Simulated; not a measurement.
CaSe

```
Ca Se
1.0
     6.58815    0.00000    0.00000
     0.00000    0.00000   -6.58815
     0.00000    6.58815    0.00000
Ca Se
4 4
Direct
  0.50000 0.50000 0.00000
  0.00000 0.50000 0.50000
  0.00000 0.00000 0.00000
  0.50000 0.00000 0.50000
  0.25000 0.75000 0.25000
  0.75000 0.75000 0.75000
  0.75000 0.25000 0.25000
  0.25000 0.25000 0.75000
```

Space group F-43m; a cell that goes back to a database of computed crystals (as listed there, or changed since), not necessarily the ambient phase.

Level of theory: DFT PBE, scalar-relativistic, plane waves, PAW.

What will maps of the valence pseudo-density and electron localisation function show?

Ca–Se (2.85 Å): ρ at the midpoint is about 0.24 e/Å³, with its minimum of 0.2 e/Å³ about 1.3 Å from Ca; the ELF is about 0.45 at the midpoint (an ionic contact with no shared pair).

Does the calculation make it a metal, or give it a gap?

It is gapped, with a Kohn–Sham gap of 3.2 eV on the k-point mesh, an upper bound to the gap of this method.

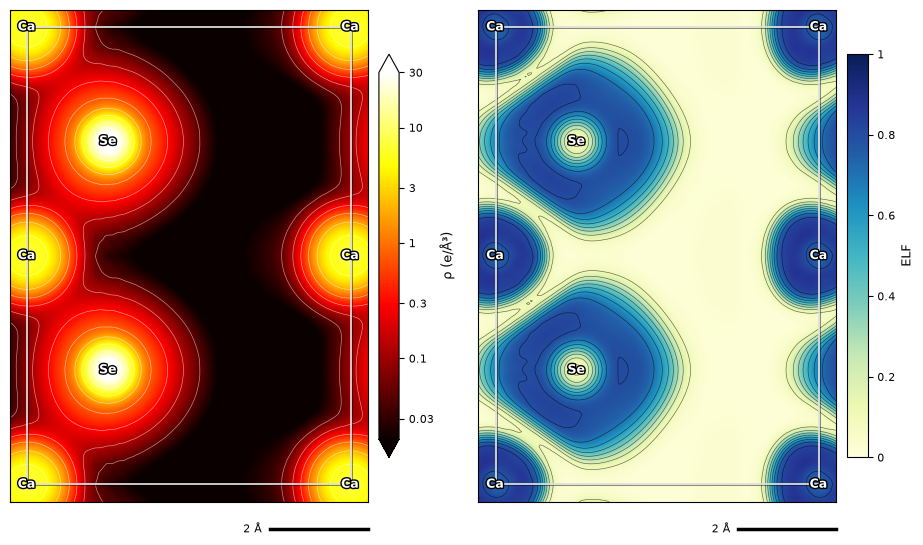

Computed valence pseudo-density and electron localisation function on the (011) plane of the conventional cell, in this order. 

Cost: the PBE cell relaxation behind this (2 atoms in its input) needed 8.2 s of wall time on one thread (processor not recorded). Launch command: `dft run input.yaml --threads 1 --pin off --max-ram 1331MiB --backend cpu --events-out ev --progress --plain --runs-dir out`. The program was a development build.
